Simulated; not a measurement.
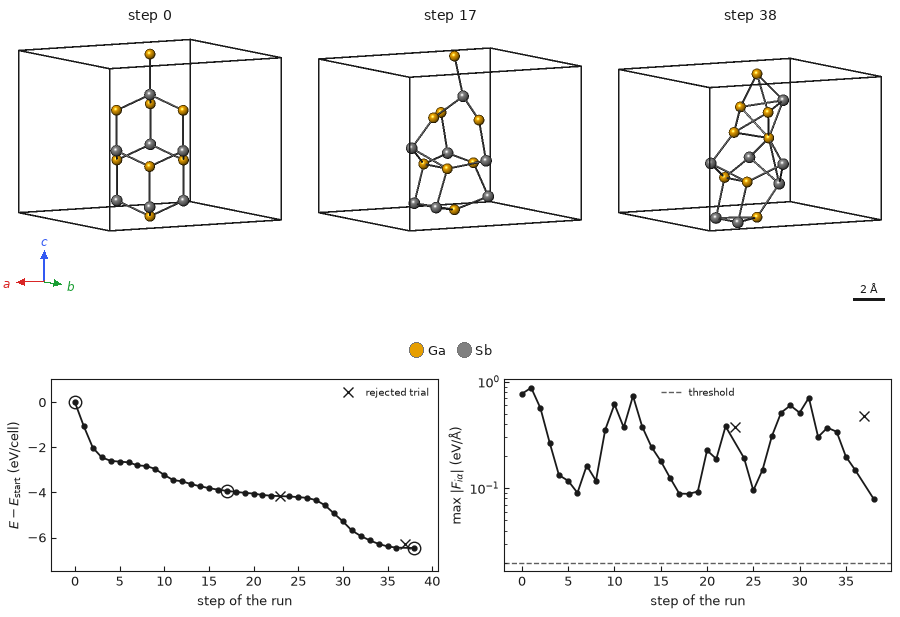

Frames of a relaxation of a wire of composition GaSb, marked on the history of the run. The picture is a ball-and-stick view of the cell of the calculation, with the vacuum cut short, seen from a free direction.

Case: wire along [1 1 1], 14 atoms a period.

Method: DFT PBE, scalar-relativistic, plane waves, PAW. Set-up: plane-wave cutoff 420 eV; k-point mesh 1 × 1 × 5; occupations gaussian; smearing width 0.05 eV; collinear spin; cell relaxed at fixed a, b, alpha, beta, gamma; force threshold 0.02 eV/Å; at most 45 steps.

Question: Describe the path.

Answer: The run was cut off at its time limit before it had confirmed the relaxation, so the last structure need not be the relaxed one. A Sb atom moves most relative to the centre of the atoms: 2.55 Å. Largest moves by element: Sb 2.55 Å, Ga 2.24 Å. Along the periodic axis the drawn cell goes c 10.763 → 9.508 Å (−11.7 %). Near-neighbour distances that change, for instance: Ga–Ga 6.214 → 2.678 Å, Ga–Sb 5.152 → 2.676 Å, Ga–Sb 5.152 → 3.109 Å, Ga–Ga 4.394 → 2.793 Å. New bonds form, among them: Ga–Ga (6.21 → 2.68 Å), Ga–Sb (5.15 → 2.68 Å), Ga–Sb (5.15 → 3.11 Å). Bonds break, among them: Ga–Sb (2.69 → 3.58 Å), Ga–Sb (2.69 → 4.18 Å). Bond angles that change, for instance: Sb–Ga–Sb 109.5° → 58.9°, Ga–Sb–Ga 109.5° → 64.6°, Sb–Ga–Sb 109.5° → 65.9°. Over 36 accepted moves (38 points after the start) the energy falls by 6.466 eV per cell of the calculation. The largest force component goes from 0.77 to 0.079 eV/Å. The line search rejected the trial steps at points 23, 37 of the run, counted from 0. The program noted that the starting moments weren't kept. The run took 40 min on 4 threads of Intel(R) Xeon(R) 6975P-C (Granite Rapids), on a shared host, peak memory 6.2 GiB. From step 0 to 17: a Ga atom moves most (1.31 Å), energy −3.932 eV per cell of the calculation. From step 17 to 38: a Ga atom moves most (1.92 Å), energy −2.534 eV per cell of the calculation.

| step | E − E(0), meV/atom | largest force component, eV/Å | note |
| --- | --- | --- | --- |
| 0 | 0.00 | 0.7698 |  |
| 1 | -76.24 | 0.8782 |  |
| 2 | -143.70 | 0.5645 |  |
| 3 | -174.51 | 0.2668 |  |
| 4 | -185.57 | 0.1326 |  |
| 5 | -188.14 | 0.1172 |  |
| 6 | -190.18 | 0.0904 |  |
| 7 | -200.01 | 0.1630 |  |
| 8 | -201.83 | 0.1176 |  |
| 9 | -211.50 | 0.3537 |  |
| 10 | -230.33 | 0.6136 |  |
| 11 | -246.49 | 0.3719 |  |
| 13 | -259.24 | 0.3770 |  |
| 14 | -266.07 | 0.2435 |  |
| 16 | -276.84 | 0.1251 |  |
| 17 | -280.87 | 0.0889 |  |
| 19 | -286.93 | 0.0929 |  |
| 20 | -289.30 | 0.2266 |  |
| 22 | -296.14 | 0.3809 |  |
| 23 | -295.43 | 0.3793 | rejected |
| 25 | -300.41 | 0.0952 |  |
| 26 | -302.99 | 0.1492 |  |
| 28 | -326.46 | 0.5124 |  |
| 29 | -352.14 | 0.5982 |  |
| 31 | -406.21 | 0.7069 |  |
| 32 | -423.75 | 0.3029 |  |
| 34 | -448.92 | 0.3392 |  |
| 35 | -456.72 | 0.1980 |  |
| 37 | -449.01 | 0.4735 | rejected |
| 38 | -461.84 | 0.0794 |  |
